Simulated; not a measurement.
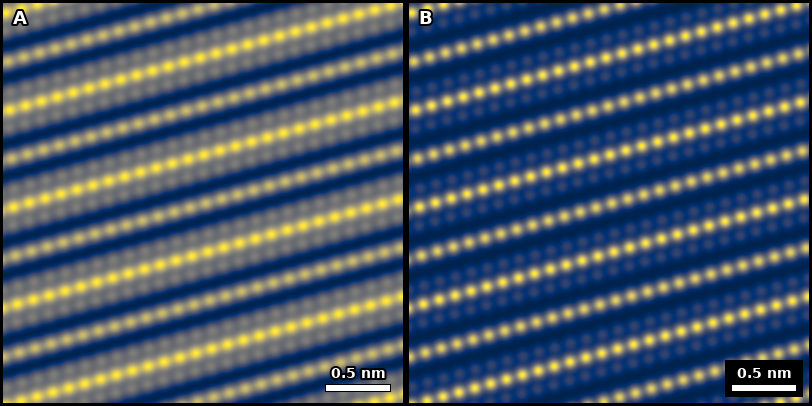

Two simulated images of the same area of RbYS₂ (R-3m, No. 166) along [310], with a probe of 0.91 Å. One is incoherent Z contrast (Z^1.8 per atom), the other the projected potential of neutral atoms blurred by the probe (iDPC-like, thin sample). Brightness is counted from the darkest point of the image. Atomic positions: a calculation's input that goes back to an entry of the Crystallography Open Database (an earlier step may have relaxed or displaced it).

Question: Which panel is which, and how can one tell?

Answer: B is the Z-contrast image and A the potential image. The columns of 1 S per repeat reach about 19 % of the brightest peak (1 Y) in B but about 49 % in A, mainly since the potential grows much more slowly with atomic number.

Cost: the PBEsol single point behind this (4 atoms in its input) took 12 s on one thread (processor not recorded). The program was a development build.
